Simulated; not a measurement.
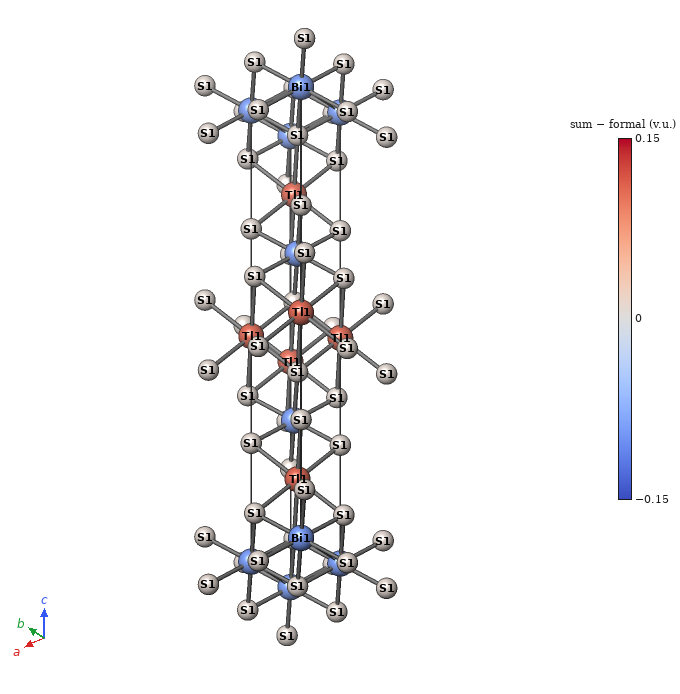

Atoms of TlBiS$_{2}$ (R-3m) coloured by their computed bond-valence sum less the size of their formal valence (view from a free direction).

Bond valence s = exp((R0 − d)/b), R0 fitted to published crystal structures with b = 0.37 Å; R0 in Å: Tl+–S 2.538; Bi3+–S 2.563.

The cell is taken from a calculation's input that goes back to an entry of the Crystallography Open Database (an earlier step may have relaxed or displaced it).

```yaml
crystal:
  lattice:
    - [4.10410, 0.00000, 0.00000]
    - [-2.05205, 3.55425, 0.00000]
    - [0.00000, 0.00000, 21.87201]
  atoms:
    - { symbol: Tl, position: [0.66667, 0.33333, 0.83333] }
    - { symbol: Bi, position: [0.00000, 0.00000, 0.00000] }
    - { symbol: S, position: [0.33333, 0.66667, 0.92907] }
    - { symbol: S, position: [0.00000, 0.00000, 0.73760] }
    - { symbol: Tl, position: [0.33333, 0.66667, 0.16667] }
    - { symbol: Bi, position: [0.66667, 0.33333, 0.33333] }
    - { symbol: S, position: [0.00000, 0.00000, 0.26240] }
    - { symbol: S, position: [0.66667, 0.33333, 0.07093] }
    - { symbol: Tl, position: [0.00000, 0.00000, 0.50000] }
    - { symbol: Bi, position: [0.33333, 0.66667, 0.66667] }
    - { symbol: S, position: [0.66667, 0.33333, 0.59573] }
    - { symbol: S, position: [0.33333, 0.66667, 0.40427] }
```

Site labels: Tl1 at 0.667, 0.333, 0.833; Bi1 at 0.000, 0.000, 0.000; S1 at 0.333, 0.667, 0.929.

Question: Give the sums of all sites.

Answer:
```json
{"site": "Tl1", "x, y, z": "0.667, 0.333, 0.833", "formal valence": "+1", "bond-valence sum": "1.11", "difference": "0.11"}
{"site": "Bi1", "x, y, z": "0.000, 0.000, 0.000", "formal valence": "+3", "bond-valence sum": "2.91", "difference": "-0.09"}
{"site": "S1", "x, y, z": "0.333, 0.667, 0.929", "formal valence": "−2", "bond-valence sum": "2.01", "difference": "0.01"}
```

Question: Is the structure strained by this measure?

Answer: The global instability index (root mean square of the differences over all atoms) is 0.07 v.u.: little strain. The cell was not relaxed for this table, and a volume that is off by a few per cent shifts all sums together.

The PBE single point behind this (4 atoms in its input) took 22 s (wall time) on one thread (processor not recorded). The program was a development build.
